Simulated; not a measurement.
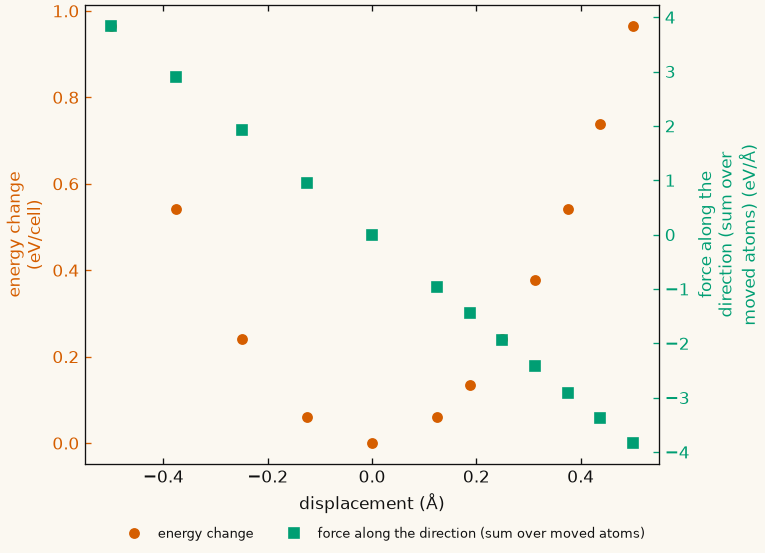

The plot gives the computed energy change and force along the direction (sum over moved atoms) against displacement for YN, space group F-43m (No. 216).

Structure:
```xyz
2
Lattice="0.0000 2.6480 2.6480 2.6480 0.0000 2.6480 2.6480 2.6480 0.0000" Properties=species:S:1:pos:R:3 pbc="T T T"
Y     0.0000    0.0000    0.0000
N     3.9720    3.9720    3.9720
```

Method: all atoms of one element of a crystal moved along a line, all else fixed, by plane-wave density functional theory with PAW datasets, free energies less that of the undisturbed cell; scalar-relativistic. Level: PBEsol, no spin polarisation.

- wave cutoff: 420 eV
- k mesh: 10×10×10
- occupations: Gaussian
- smearing width: 0.05 eV
- k shift: (0, 0, 0) (mesh steps)
- start: as given
- moved element: N
- direction: (0, 1, 0) (Cartesian unit vector)

The points at displacement −0.375, −0.125, 0.25 and 0.5 follow from computed ones by symmetry.

The numbers behind the figure:

```csv
displacement (Å),energy change (eV/cell),force along the direction (sum over moved atoms) (eV/Å)
-0.5000,0.9648,3.84
-0.3750,0.5428,2.91
-0.2500,0.2403,1.93
-0.1250,0.0598,0.96
0.0000,0.0000,0.00
0.1250,0.0598,-0.96
0.1875,0.1348,-1.44
0.2500,0.2403,-1.93
0.3125,0.3763,-2.42
0.3750,0.5428,-2.91
0.4375,0.7392,-3.38
0.5000,0.9648,-3.84
```

Limits of the calculation: reference crystal is not relaxed.

Time and hardware: 8 of the runs behind this (PBEsol single point; inputs of 2 atoms) took 2.9 to 9.3 s of wall time each (median 6.5 s), on one thread (processor not recorded). The program was a development build.
